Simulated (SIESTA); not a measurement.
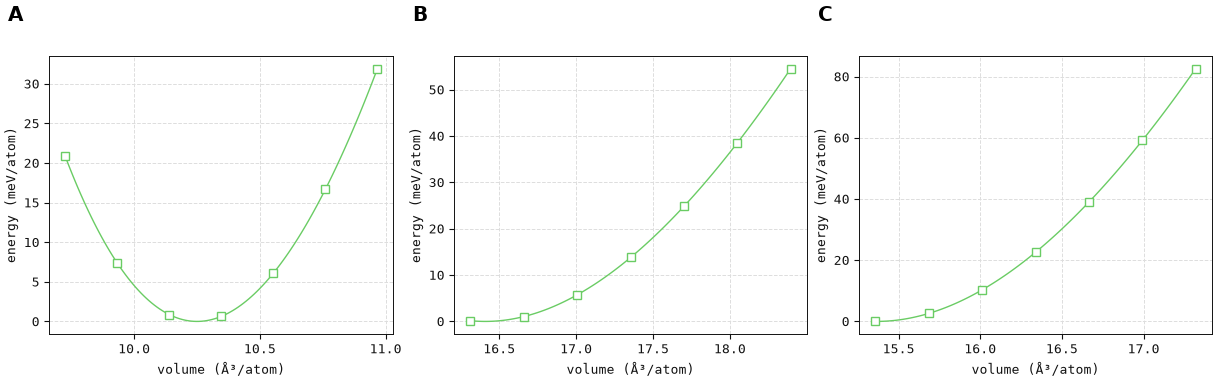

Each panel shows the energy against volume for one of these solids: PbF₂, Fm-3m (No. 225); SiC, F-43m (No. 216); TiAl, P4/mmm (No. 123).

How it was computed, with SIESTA 5.4.2: DFT in numerical atomic orbitals with pseudopotentials, no spin polarisation; energies at scaled volumes of the given cell, shape and fractions fixed, counted from the fit's minimum, third-order Birch-Murnaghan fit. Level: LDA.

Match the panels to the solids.

Answer. A is SiC (energy from 0.63 meV/atom to 31.91 meV/atom, V0 10.25 Å³/atom, B0 228 GPa); B is PbF₂ (energy from 0.16 meV/atom to 54.50 meV/atom, V0 16.41 Å³/atom, B0 90.4 GPa); C is TiAl (energy from 0.01 meV/atom to 82.56 meV/atom, V0 15.36 Å³/atom, B0 130 GPa).

For PbF₂, limits of the calculation: mulliken charges of long orbitals; spin-orbit coupling left out, heavy elements.

For SiC, limits of the calculation: mulliken charges of long orbitals.

For TiAl, limits of the calculation: the fit and the printed pressures don't fully agree, or the minimum lies near the end of the range; mulliken charges of long orbitals; shape and atomic fractions are frozen while scaling, which makes layered, chain and framework solids too stiff.

Timing: 3 timed runs behind this (LDA equation of state; inputs of 2 to 3 atoms) needed 5.1 to 9.9 min of wall time each, on one thread of Arm Neoverse V1 or Intel Xeon 6975P-C (Granite Rapids). The hosts were shared with other jobs.
